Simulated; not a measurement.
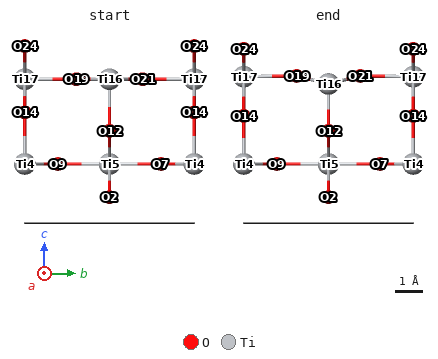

The structure of a slab of composition TiO₂ (cut from the P4_2/mnm phase) before (left) and after (right) a constrained relaxation, at one scale.

The picture is a ball-and-stick view of the cell of the calculation, outlined in the plane, without the vacuum (origin shifted), seen along the a axis.

Case: clean slab, lower planes held. The slab is the (1 1 0) face of TiO2. 12 atoms are held fixed.

Level of theory: DFT PBE+D3(BJ), scalar-relativistic, plane waves, PAW. Set-up: plane-wave cutoff 420 eV; k-point mesh 3 × 3 × 1; occupations gaussian; smearing width 0.05 eV; no spin polarisation; dipole correction; atoms relaxed in a fixed cell; force threshold 0.03 eV/Å; at most 70 steps.

Q: What changed between the two?

A: The energy falls by 2.154 eV per cell of the calculation in 4 accepted moves (5 points after the start). The largest force component left free by the constraints goes from 4 to 0.025 eV/Å. The line search rejected the trial step at point 4 of the run, counted from 0. The largest moves, 0.18 Å, are those of Ti atoms. By element the largest moves are Ti 0.18 Å, O 0.14 Å. The cell doesn't change. Near-neighbour distances that change, for instance: O–Ti 1.984 → 1.802 Å, O–Ti 1.951 → 2.109 Å, O–Ti 1.984 → 1.851 Å, O–Ti 1.951 → 1.824 Å. Bond angles that change, for instance: O–Ti–O 180.0° → 161.8°, Ti–O–Ti 98.4° → 108.2°, O–Ti–O 98.4° → 108.2°.

A run of the PBE+D3(BJ) relaxation behind this (24 atoms in its input) took 82 s on 8 threads of Intel Xeon at 2.7 GHz, with a peak memory of 2 GiB. The command was `dft run input.yaml --threads 8 --pin off --max-ram 20480MiB --backend cpu --events-out ev --progress --plain --runs-dir out`. The host was shared, so the time is rough. The program was a development build.
